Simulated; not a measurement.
B18HBrN18 (slab)

Input

```
crystal:
  lattice:
    - [7.5193142762, 0.0, 0.0]
    - [-3.7596571381, 6.5119171822, 0.0]
    - [0.0, 0.0, 22.5155240696]
  atoms:
    - { symbol: B, position: [0.2222222222, 0.1111111111, 0.3553104061] }
    - { symbol: B, position: [0.2222222222, 0.4444444444, 0.3553104061] }
    - { symbol: B, position: [0.2222222222, 0.7777777778, 0.3553104061] }
    - { symbol: B, position: [0.5555555556, 0.1111111111, 0.3553104061] }
    - { symbol: B, position: [0.5555555556, 0.4444444444, 0.3553104061] }
    - { symbol: B, position: [0.5555555556, 0.7777777778, 0.3553104061] }
    - { symbol: B, position: [0.8888888889, 0.1111111111, 0.3553104061] }
    - { symbol: B, position: [0.8888888889, 0.4444444444, 0.3553104061] }
    - { symbol: B, position: [0.8888888889, 0.7777777778, 0.3553104061] }
    - { symbol: "N", position: [0.1111111111, 0.2222222222, 0.3553104061] }
    - { symbol: "N", position: [0.1111111111, 0.5555555556, 0.3553104061] }
    - { symbol: "N", position: [0.1111111111, 0.8888888889, 0.3553104061] }
    - { symbol: "N", position: [0.4444444444, 0.2222222222, 0.3553104061] }
    - { symbol: "N", position: [0.4444444444, 0.5555555556, 0.3553104061] }
    - { symbol: "N", position: [0.4444444444, 0.8888888889, 0.3553104061] }
    - { symbol: "N", position: [0.7777777778, 0.2222222222, 0.3553104061] }
    - { symbol: "N", position: [0.7777777778, 0.5555555556, 0.3553104061] }
    - { symbol: "N", position: [0.7777777778, 0.8888888889, 0.3553104061] }
    - { symbol: B, position: [0.1111111111, 0.2222222222, 0.505238306] }
    - { symbol: B, position: [0.1111111111, 0.5555555556, 0.505238306] }
    - { symbol: B, position: [0.1111111111, 0.8888888889, 0.505238306] }
    - { symbol: B, position: [0.4444444444, 0.2222222222, 0.505238306] }
    - { symbol: B, position: [0.4444444444, 0.5555555556, 0.505238306] }
    - { symbol: B, position: [0.4444444444, 0.8888888889, 0.505238306] }
    - { symbol: B, position: [0.7777777778, 0.2222222222, 0.505238306] }
    - { symbol: B, position: [0.7777777778, 0.5555555556, 0.505238306] }
    - { symbol: B, position: [0.7777777778, 0.8888888889, 0.505238306] }
    - { symbol: "N", position: [0.2222222222, 0.1111111111, 0.505345681] }
    - { symbol: "N", position: [0.2222222222, 0.4444444444, 0.505345681] }
    - { symbol: "N", position: [0.2222222222, 0.7777777778, 0.505345681] }
    - { symbol: "N", position: [0.5555555556, 0.1111111111, 0.505345681] }
    - { symbol: "N", position: [0.5555555556, 0.4444444444, 0.505345681] }
    - { symbol: "N", position: [0.5555555556, 0.7777777778, 0.505345681] }
    - { symbol: "N", position: [0.8888888889, 0.1111111111, 0.505345681] }
    - { symbol: "N", position: [0.8888888889, 0.4444444444, 0.505345681] }
    - { symbol: "N", position: [0.8888888889, 0.7777777778, 0.505345681] }
    - { symbol: Br, position: [0.8888888889, 0.7777777778, 0.6261512191] }
    - { symbol: H, position: [0.9364907072, 0.919376737, 0.679763118] }
basis:
  ecutwfc: 420
kpoints:
  mp_grid: { grid: [3, 3, 1] }
hamiltonian:
  xc: pbe
  dispersion: d3bj
scf:
  occupations: { method: gaussian, width: 0.05 }
output:
  forces: true
  eigenvalues: true
  write_density: true
  write_potential: true
  elf: true
  volumetric_format: npy
relax:
  adjacent_minimum: "off"
  f_tol: 0.04
  max_steps: 100
  constraints:
    - { sites: [0, 1, 2, 3, 4, 5, 6, 7, 8, 9, 10, 11, 12, 13, 14, 15, 16, 17] }
efield:
  axis: 3
  dipole_correction: true
  ramp_width: 0.04
```

Run with:

```sh
dft run input.yaml --threads 4 --pin off --max-ram 10240MiB --backend cpu --events-out ev --progress --plain --runs-dir out
```

The fields are those of the run's last geometry, not of the input's.

Theory: DFT PBE+D3(BJ), scalar-relativistic, plane waves, PAW.

Q: Predict the valence pseudo-density and electron localisation function between the atoms.

A: Br–H (1.44 Å): the density is about 1.3 e/Å³ at the midpoint; the ELF climbs to about 1 towards the hydrogen, as it does in any bond to H: an ordinary covalent bond to hydrogen.

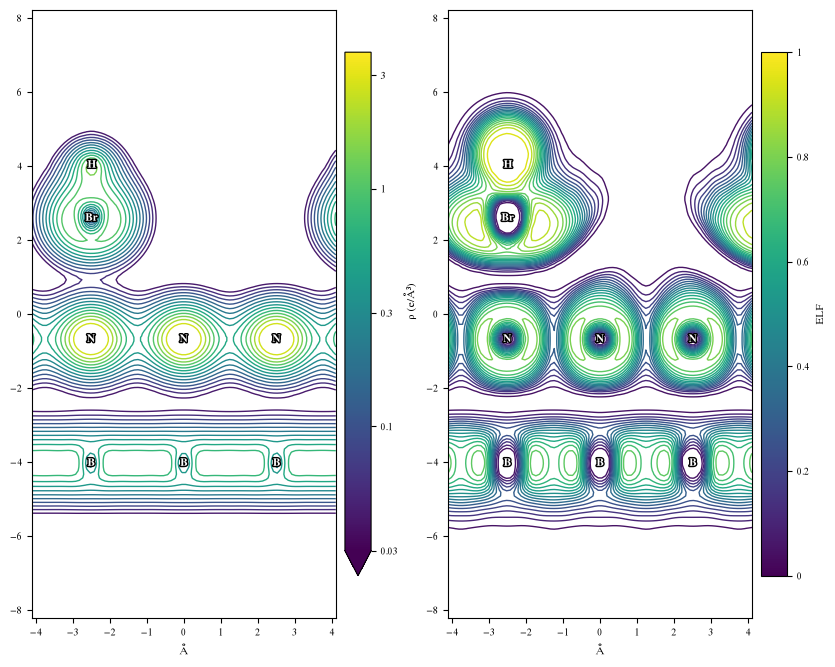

Computed valence pseudo-density and electron localisation function on the (010) plane of the calculation cell, a cut from vacuum to vacuum, in this order. Atoms just off the plane (N, 0.7 Å away and B, 0.7 Å away) can leave unmarked features too.

In a PAW calculation such maps are meaningful between the atoms, not at the nuclei.

Time and hardware: the PBE+D3(BJ) relaxation behind this (38 atoms in its input) took 12 min of wall time on 4 threads of Arm Neoverse N1, with a peak memory of 2.8 GiB. The host was shared, so the time is rough. The program was a development build.
